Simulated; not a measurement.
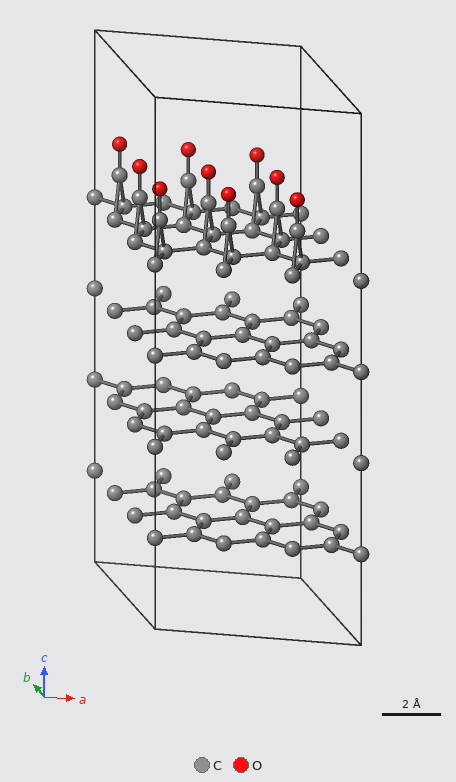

Fig. 1: The starting structure (ball-and-stick view of the 3 × 3 repeat of the cell, with the vacuum cut short, seen slightly off an axis). An atom can appear more than once, as a periodic image.

**Geometry relaxation, with input and output: C$_{9}$O (part 1 of 3)**

System: C$_{9}$O (slab, 10 atoms in the cell).
Method: DFT PBE+D3(BJ), scalar-relativistic, plane waves, PAW, no spin polarisation.

The structure derives from an entry of the Crystallography Open Database. The input holds or restrains some coordinates. It belongs to a series of runs on one base structure; here: CO put at a bridge C-C site.

**Input**
```yaml
crystal:
  lattice:
    - [2.4649796696, 0.0, 0.0]
    - [-1.2324898348, 2.1347350137, 0.0]
    - [0.0, 0.0, 30.2576501055]
  atoms:
    - { symbol: C, position: [0.0, 0.0, 0.2809206996] }
    - { symbol: C, position: [0.6666666667, 0.3333333333, 0.2809206918] }
    - { symbol: C, position: [0.0, 0.0, 0.3922716013] }
    - { symbol: C, position: [0.3333333333, 0.6666666667, 0.3922715935] }
    - { symbol: C, position: [0.0, 0.0, 0.503622503] }
    - { symbol: C, position: [0.6666666667, 0.3333333333, 0.5036224952] }
    - { symbol: C, position: [0.0, 0.0, 0.6149734048] }
    - { symbol: C, position: [0.3333333333, 0.6666666667, 0.614973397] }
    - { symbol: C, position: [0.1666666667, 0.3333333333, 0.6612426952] }
    - { symbol: O, position: [0.1666666667, 0.3333333333, 0.6992496123] }
basis:
  ecutwfc: 420
kpoints:
  mp_grid: { grid: [12, 12, 1] }
hamiltonian:
  xc: pbe
  dispersion: d3bj
scf:
  occupations: { method: gaussian, width: 0.1 }
output:
  forces: true
  eigenvalues: true
  write_density: true
  write_potential: true
  elf: true
  volumetric_format: npy
relax:
  adjacent_minimum: "off"
  f_tol: 0.03
  max_steps: 70
  constraints: [{ sites: [0, 1, 2, 3] }]
efield:
  axis: 3
  dipole_correction: true
  ramp_width: 0.04
```

Machine: 2 threads of AMD EPYC (Zen 3), 32 GiB of memory available, shared host.

Run as:
```bash
dft run input.yaml --threads 2 --pin off --max-ram 5120MiB --backend cpu --events-out ev --progress --plain --runs-dir out
```

**What the program printed**
```
Engine: dft, x86_64-unknown-linux-gnu
Pseudopotentials: kind: paw
Pseudopotential: C, paw, valence charge 4, recommended cutoff 420 eV (normal), C.paw
Pseudopotential: O, paw, valence charge 6, recommended cutoff 420 eV (normal), O.paw
Functional definition: PBE
  parameter kappa = 0.804
  parameter beta = 0.06672455060314922
  exchange = pbe_x(kappa = kappa, mu = beta*pi^2/3)
  correlation = pbe_c(beta = beta)
Crystal: 10 atoms, lattice volume = 159.218 Å³
Basis set: ecut = 420 eV, 2999 PW (Γ), exchange–correlation on 36×36×432 points (8 copies of the dense FFT grid, shifted against one another)
Bands: 31, of which v1, the nominal top of the filled ones, is band 21 counted from 1 (20 counted from 0)
Symmetry: 2 space group operations
Space group: Cm (ITA 8), of the structure as read, at distance tolerance 5.4e-5 Å
k-points: 43 of 144 (time reversal used)
Non-local potential: C, projectors of the file, l = 0: 2, l = 1: 2, l = 2: 1
Non-local potential: O, projectors of the file, l = 0: 2, l = 1: 2, l = 2: 1
PAW form: soft (Blöchl's): semilocal exchange-correlation on the pseudo side does not see the compensation charge
PAW one-centre angular grid: C, 110 points (default); XC on 64 Gauss nodes
PAW one-centre angular grid: O, 110 points (default); XC on 64 Gauss nodes
Initial density: superposition of atomic densities (neutral atoms: chi_scale 0, normalization atom), corrected by the library's trained network
Initial wavefunctions: pseudopotential atomic-orbital guess
Functional: x = pbe(κ = 0.804, μ = 0.2195149727645171), c = pbe(β = 0.06672455060314922)
SCF iter   1: F=—  HF=-2821.045553 eV  |F-HF|=—  |Δ(HF+E_count)|=         —  Δρ=1.02e-2  dr2=6.11e-1  ethr=1.77e-3  p=-0.104 e·Å  D=-1.19e-1 V/Å  ΔV_dip=3.59 eV  dr2_dipole=3.81e-1  V_vac-E_F(+/−)=7.09/3.50 eV  ⟨swp⟩=9.2  Hψ=8384  notcnv=0  defer=54
efield: sawtooth ramp at fractional position 0.9701 (placed from the atoms, in the widest stretch of the axis that holds none; the zero of the levels goes with the place), width 0.0400; the density the first Hamiltonian is built on has a dipole p = -0.104 e·Å; the dipole correction subtracts the counter field D = -1.19e-1 V/Å, which shifts the + side's vacuum level by +3.59 eV against the − side's; the planar-averaged density in the ramp window peaks in size at 3.8e-5 e/Å³
preconditioner: auto → LDOS  [metal: Δε(μ)=0.006 eV  Ē_g=15.699 eV  σ=0.100 eV  W_gap=0.03  n_scr=20 (ndim 8)  ℏωp=19.1 eV  f_vac=0.482  D(μ)=1.72/eV (n_scr^D=12)  β→1.0]
SCF iter   2: F=—  HF=-2821.001115 eV  |F-HF|=—  |Δ(HF+E_count)|=   4.44e-2  Δρ=3.30e-3  dr2=2.13e-1  ethr=1.46e-3  p=-0.063 e·Å  D=-7.18e-2 V/Å  ΔV_dip=2.17 eV  dr2_dipole=1.34e-1  V_vac-E_F(+/−)=5.81/3.63 eV  ⟨swp⟩=2.6  Hψ=1936  notcnv=0  defer=140
SCF iter   3: F=—  HF=-2824.068153 eV  |F-HF|=—  |Δ(HF+E_count)|=    3.07e0  Δρ=5.62e-2  dr2=2.32e2  ethr=5.07e-4  p=0.121 e·Å  D=1.37e-1 V/Å  ΔV_dip=-4.16 eV  dr2_dipole=1.59e2  V_vac-E_F(+/−)=4.37/8.53 eV  ⟨swp⟩=5.4  Hψ=4025  notcnv=0  defer=158  recentre
SCF iter   4: F=—  HF=-2820.994016 eV  |F-HF|=—  |Δ(HF+E_count)|=    3.07e0  Δρ=2.15e-3  dr2=1.92e-1  ethr=5.07e-4  p=-0.060 e·Å  D=-6.82e-2 V/Å  ΔV_dip=2.06 eV  dr2_dipole=1.26e-1  V_vac-E_F(+/−)=5.87/3.81 eV  ⟨swp⟩=3.8  Hψ=2714  notcnv=0  defer=142
SCF iter   5: F=—  HF=-2820.988089 eV  |F-HF|=—  |Δ(HF+E_count)|=   5.93e-3  Δρ=1.23e-3  dr2=4.41e-2  ethr=4.58e-4  p=-0.057 e·Å  D=-6.43e-2 V/Å  ΔV_dip=1.95 eV  dr2_dipole=2.71e-2  V_vac-E_F(+/−)=5.76/3.82 eV  ⟨swp⟩=1.8  Hψ=1776  notcnv=0  defer=149
SCF iter   6: F=—  HF=-2820.983292 eV  |F-HF|=—  |Δ(HF+E_count)|=   4.80e-3  Δρ=7.47e-4  dr2=3.08e-2  ethr=1.05e-4  p=-0.050 e·Å  D=-5.64e-2 V/Å  ΔV_dip=1.71 eV  dr2_dipole=2.11e-2  V_vac-E_F(+/−)=5.76/4.06 eV  ⟨swp⟩=1.8  Hψ=1616  notcnv=0  defer=145
SCF iter   7: F=—  HF=-2820.982059 eV  |F-HF|=—  |Δ(HF+E_count)|=   1.23e-3  Δρ=5.77e-4  dr2=2.18e-2  ethr=7.34e-5  p=-0.048 e·Å  D=-5.43e-2 V/Å  ΔV_dip=1.64 eV  dr2_dipole=1.54e-2  V_vac-E_F(+/−)=5.75/4.11 eV  ⟨swp⟩=1.1  Hψ=1313  notcnv=0  defer=146
SCF iter   8: F=—  HF=-2820.981498 eV  |F-HF|=—  |Δ(HF+E_count)|=   5.62e-4  Δρ=4.97e-4  dr2=1.66e-2  ethr=5.19e-5  p=-0.046 e·Å  D=-5.23e-2 V/Å  ΔV_dip=1.58 eV  dr2_dipole=1.12e-2  V_vac-E_F(+/−)=5.75/4.17 eV  ⟨swp⟩=1.0  Hψ=1179  notcnv=0  defer=146
SCF iter   9: F=—  HF=-2820.981003 eV  |F-HF|=—  |Δ(HF+E_count)|=   4.95e-4  Δρ=3.77e-4  dr2=8.58e-3  ethr=3.95e-5  p=-0.045 e·Å  D=-5.10e-2 V/Å  ΔV_dip=1.54 eV  dr2_dipole=5.79e-3  V_vac-E_F(+/−)=5.75/4.21 eV  ⟨swp⟩=1.0  Hψ=1211  notcnv=0  defer=145
SCF iter  10: F=—  HF=-2820.980744 eV  |F-HF|=—  |Δ(HF+E_count)|=   2.59e-4  Δρ=2.51e-4  dr2=3.99e-3  ethr=2.04e-5  p=-0.044 e·Å  D=-5.01e-2 V/Å  ΔV_dip=1.52 eV  dr2_dipole=2.70e-3  V_vac-E_F(+/−)=5.75/4.23 eV  ⟨swp⟩=1.1  Hψ=1202  notcnv=0  defer=147
SCF iter  11: F=—  HF=-2820.980602 eV  |F-HF|=—  |Δ(HF+E_count)|=   1.42e-4  Δρ=2.04e-4  dr2=8.95e-4  ethr=9.50e-6  p=-0.042 e·Å  D=-4.81e-2 V/Å  ΔV_dip=1.46 eV  dr2_dipole=5.79e-4  V_vac-E_F(+/−)=5.74/4.28 eV  ⟨swp⟩=1.3  Hψ=1215  notcnv=0  defer=147
SCF iter  12: F=—  HF=-2820.980582 eV  |F-HF|=—  |Δ(HF+E_count)|=   1.98e-5  Δρ=8.86e-5  dr2=4.40e-4  ethr=2.13e-6  p=-0.043 e·Å  D=-4.91e-2 V/Å  ΔV_dip=1.49 eV  dr2_dipole=3.05e-4  V_vac-E_F(+/−)=5.74/4.26 eV  ⟨swp⟩=1.7  Hψ=1647  notcnv=0  defer=145
SCF iter  13: F=—  HF=-2820.980568 eV  |F-HF|=—  |Δ(HF+E_count)|=   1.37e-5  Δρ=3.24e-5  dr2=5.36e-5  ethr=1.05e-6  p=-0.043 e·Å  D=-4.88e-2 V/Å  ΔV_dip=1.48 eV  dr2_dipole=3.70e-5  V_vac-E_F(+/−)=5.74/4.26 eV  ⟨swp⟩=1.3  Hψ=1227  notcnv=0  defer=145
SCF iter  14: F=-2820.980562 eV  HF=-2820.980566 eV  |F-HF|=3.65e-6  |Δ(HF+E_count)|=   2.41e-6  Δρ=1.26e-5  dr2=2.33e-6  ethr=5.36e-8  p=-0.043 e·Å  D=-4.87e-2 V/Å  ΔV_dip=1.47 eV  dr2_dipole=1.69e-6  V_vac-E_F(+/−)=5.74/4.27 eV  ⟨swp⟩=25.6  Hψ=13820  notcnv=0
the search or the solves at the SCF's close seem to have found levels that the self-consistency loop had missed (the run counts 1). By its estimate they hold under 1e-12 electrons; where the run keeps them, the occupations were computed again with them
SCF 1 converged in 14 iterations: F = -2820.980562 eV  dr2 = 2.33e-6
  greatest PAW one-centre occupation: 0.895 electrons in one spin orbital (limit 2), on the O atom at site 9 (counted from 0), in its partial waves of l = 0
relax step   1: F+E_penalty+E_count = -2820.98056197 eV  Δ(F+E_penalty+E_count) = +0.000e0 eV  max|allowed force component| = 3.972e0 eV/Å  Δτ_max = 0.0000 Å  (14 SCF iters, dr2 threshold 2.25e-5 eV, accepted)
Initial density: handed on by an earlier stage of this run
Initial wavefunctions: those handed on with the density
iter 1 solved again at ethr=2.48e-3 eV; its pass at ethr=3.10e-3 eV (dr2=1.04e0 eV) is discarded
SCF iter   1: F=—  HF=-2821.340260 eV  |F-HF|=—  |Δ(HF+E_count)|=         —  Δρ=2.88e-2  dr2=1.05e0  ethr=2.48e-3  p=-0.043 e·Å  D=-4.87e-2 V/Å  ΔV_dip=1.47 eV  dr2_dipole=3.01e-2  V_vac-E_F(+/−)=5.80/4.33 eV  ⟨swp⟩=1.0  Hψ=6993  notcnv=0  defer=100
efield: sawtooth ramp at fractional position 0.9701 (handed on by an earlier solve), width 0.0400; the density the first Hamiltonian is built on has a dipole p = -0.043 e·Å; the dipole correction subtracts the counter field D = -4.87e-2 V/Å, which shifts the + side's vacuum level by +1.47 eV against the − side's; the planar-averaged density in the ramp window peaks in size at 2.1e-6 e/Å³
preconditioner: auto → LDOS  [metal: Δε(μ)=0.051 eV  Ē_g=15.626 eV  σ=0.100 eV  W_gap=0.27  n_scr=20 (ndim 8)  ℏωp=19.1 eV  f_vac=0.487  D(μ)=1.38/eV (n_scr^D=12)  β→1.0]
SCF iter   2: F=—  HF=-2821.538884 eV  |F-HF|=—  |Δ(HF+E_count)|=   1.99e-1  Δρ=1.77e-2  dr2=1.77e0  ethr=2.48e-3  p=-0.050 e·Å  D=-5.68e-2 V/Å  ΔV_dip=1.72 eV  dr2_dipole=1.23e-3  V_vac-E_F(+/−)=5.97/4.25 eV  ⟨swp⟩=4.2  Hψ=3063  notcnv=0  defer=109
SCF iter   3: F=—  HF=-2821.060094 eV  |F-HF|=—  |Δ(HF+E_count)|=   4.79e-1  Δρ=2.72e-3  dr2=2.62e-2  ethr=2.48e-3  p=-0.049 e·Å  D=-5.62e-2 V/Å  ΔV_dip=1.70 eV  dr2_dipole=2.87e-3  V_vac-E_F(+/−)=5.95/4.25 eV  ⟨swp⟩=3.3  Hψ=2607  notcnv=0  defer=178
SCF iter   4: F=—  HF=-2821.057891 eV  |F-HF|=—  |Δ(HF+E_count)|=   2.20e-3  Δρ=1.18e-3  dr2=5.05e-3  ethr=6.23e-5  p=-0.049 e·Å  D=-5.56e-2 V/Å  ΔV_dip=1.68 eV  dr2_dipole=1.68e-3  V_vac-E_F(+/−)=5.96/4.28 eV  ⟨swp⟩=2.1  Hψ=2075  notcnv=0  defer=184
SCF iter   5: F=—  HF=-2821.057444 eV  |F-HF|=—  |Δ(HF+E_count)|=   4.46e-4  Δρ=4.52e-4  dr2=9.45e-4  ethr=1.20e-5  p=-0.050 e·Å  D=-5.64e-2 V/Å  ΔV_dip=1.71 eV  dr2_dipole=2.09e-4  V_vac-E_F(+/−)=5.97/4.26 eV  ⟨swp⟩=2.0  Hψ=1793  notcnv=0  defer=183
SCF iter   6: F=—  HF=-2821.057440 eV  |F-HF|=—  |Δ(HF+E_count)|=   4.32e-6  Δρ=2.01e-4  dr2=2.24e-4  ethr=2.25e-6  p=-0.050 e·Å  D=-5.67e-2 V/Å  ΔV_dip=1.71 eV  dr2_dipole=7.41e-5  V_vac-E_F(+/−)=5.98/4.26 eV  ⟨swp⟩=2.0  Hψ=1867  notcnv=0  defer=179
SCF iter   7: F=-2821.057415 eV  HF=-2821.057443 eV  |F-HF|=2.81e-5  |Δ(HF+E_count)|=   3.25e-6  Δρ=7.35e-5  dr2=3.27e-5  ethr=2.38e-7  p=-0.050 e·Å  D=-5.70e-2 V/Å  ΔV_dip=1.72 eV  dr2_dipole=1.01e-5  V_vac-E_F(+/−)=5.98/4.26 eV  ⟨swp⟩=24.4  Hψ=15529  notcnv=0
SCF 2 converged in 7 iterations: F = -2821.057415 eV  dr2 = 3.27e-5
  greatest PAW one-centre occupation: 0.893 electrons in one spin orbital (limit 2), on the O atom at site 9 (counted from 0), in its partial waves of l = 0
relax step   2: F+E_penalty+E_count = -2821.05741509 eV  Δ(F+E_penalty+E_count) = -7.685e-2 eV  max|allowed force component| = 6.931e-1 eV/Å  Δτ_max = 0.1944 Å  (7 SCF iters, dr2 threshold 1.00e-4 eV, accepted)
[... from here on the SCF iterations and repeated set-up lines of each step are left out, up to the last step ...]
SCF 3 converged in 7 iterations: F = -2821.064297 eV  dr2 = 6.26e-6
relax step   3: F+E_penalty+E_count = -2821.06429653 eV  Δ(F+E_penalty+E_count) = -6.881e-3 eV  max|allowed force component| = 2.940e-1 eV/Å  Δτ_max = 0.1950 Å  (7 SCF iters, dr2 threshold 3.00e-5 eV, accepted)
SCF 4 converged in 8 iterations: F = -2821.064731 eV  dr2 = 2.06e-7
relax step   4: F+E_penalty+E_count = -2821.06473141 eV  Δ(F+E_penalty+E_count) = -4.349e-4 eV  max|allowed force component| = 4.740e-1 eV/Å  Δτ_max = 0.0479 Å  (8 SCF iters, dr2 threshold 5.40e-6 eV, accepted)
SCF 5 converged in 6 iterations: F = -2821.068093 eV  dr2 = 2.56e-5
relax step   5: F+E_penalty+E_count = -2821.06809319 eV  Δ(F+E_penalty+E_count) = -3.362e-3 eV  max|allowed force component| = 9.161e-2 eV/Å  Δτ_max = 0.0292 Å  (6 SCF iters, dr2 threshold 4.04e-5 eV, accepted)
SCF 6 converged in 12 iterations: F = -2821.070577 eV  dr2 = 1.82e-10
relax step   6: F+E_penalty+E_count = -2821.07057694 eV  Δ(F+E_penalty+E_count) = -2.484e-3 eV  max|allowed force component| = 1.320e-1 eV/Å  Δτ_max = 0.0624 Å  (12 SCF iters, accepted)
SCF 7 converged in 9 iterations: F = -2821.070942 eV  dr2 = 5.30e-9
relax step   7: F+E_penalty+E_count = -2821.07094227 eV  Δ(F+E_penalty+E_count) = -3.653e-4 eV  max|allowed force component| = 1.188e-1 eV/Å  Δτ_max = 0.0157 Å  (9 SCF iters, dr2 threshold 1.09e-6 eV, accepted)
SCF 8 converged in 8 iterations: F = -2821.072250 eV  dr2 = 6.85e-6
relax step   8: F+E_penalty+E_count = -2821.07224961 eV  Δ(F+E_penalty+E_count) = -1.307e-3 eV  max|allowed force component| = 1.361e-1 eV/Å  Δτ_max = 0.0799 Å  (8 SCF iters, dr2 threshold 1.14e-5 eV, accepted)
SCF 9 converged in 7 iterations: F = -2821.073801 eV  dr2 = 1.16e-5
relax step   9: F+E_penalty+E_count = -2821.07380073 eV  Δ(F+E_penalty+E_count) = -1.551e-3 eV  max|allowed force component| = 1.763e-1 eV/Å  Δτ_max = 0.0823 Å  (7 SCF iters, dr2 threshold 1.50e-5 eV, accepted)
SCF 10 converged in 8 iterations: F = -2821.082004 eV  dr2 = 8.44e-6
relax step  10: F+E_penalty+E_count = -2821.08200414 eV  Δ(F+E_penalty+E_count) = -8.203e-3 eV  max|allowed force component| = 4.128e-1 eV/Å  Δτ_max = 0.1955 Å  (8 SCF iters, dr2 threshold 3.11e-5 eV, accepted)
SCF 11 converged in 8 iterations: F = -2821.113565 eV  dr2 = 3.67e-6
relax step  11: F+E_penalty+E_count = -2821.11356532 eV  Δ(F+E_penalty+E_count) = -3.156e-2 eV  max|allowed force component| = 1.396e0 eV/Å  Δτ_max = 0.1965 Å  (8 SCF iters, dr2 threshold 1.00e-4 eV, accepted)
SCF 12 converged in 12 iterations: F = -2821.251640 eV  dr2 = 2.09e-5
relax step  12: F+E_penalty+E_count = -2821.25164049 eV  Δ(F+E_penalty+E_count) = -1.381e-1 eV  max|allowed force component| = 2.831e0 eV/Å  Δτ_max = 0.1918 Å  (12 SCF iters, dr2 threshold 1.00e-4 eV, accepted)
SCF 13 converged in 10 iterations: F = -2821.609569 eV  dr2 = 4.01e-6
relax step  13: F+E_penalty+E_count = -2821.60956875 eV  Δ(F+E_penalty+E_count) = -3.579e-1 eV  max|allowed force component| = 3.205e0 eV/Å  Δτ_max = 0.1933 Å  (10 SCF iters, dr2 threshold 1.00e-4 eV, accepted)
SCF 14 converged in 7 iterations: F = -2821.987256 eV  dr2 = 2.06e-5
relax step  14: F+E_penalty+E_count = -2821.98725638 eV  Δ(F+E_penalty+E_count) = -3.777e-1 eV  max|allowed force component| = 2.166e0 eV/Å  Δτ_max = 0.1947 Å  (7 SCF iters, dr2 threshold 1.00e-4 eV, accepted)
SCF 15 converged in 7 iterations: F = -2822.222495 eV  dr2 = 6.19e-6
relax step  15: F+E_penalty+E_count = -2822.22249546 eV  Δ(F+E_penalty+E_count) = -2.352e-1 eV  max|allowed force component| = 2.448e0 eV/Å  Δτ_max = 0.1929 Å  (7 SCF iters, dr2 threshold 1.00e-4 eV, accepted)
SCF 16 converged in 7 iterations: F = -2822.550886 eV  dr2 = 1.66e-6
```

The PBE+D3(BJ) relaxation behind this (10 atoms in its input) took 5.5 min on 2 threads of AMD EPYC 7R43 (Zen 3). The machine was shared, and the program was a development build.
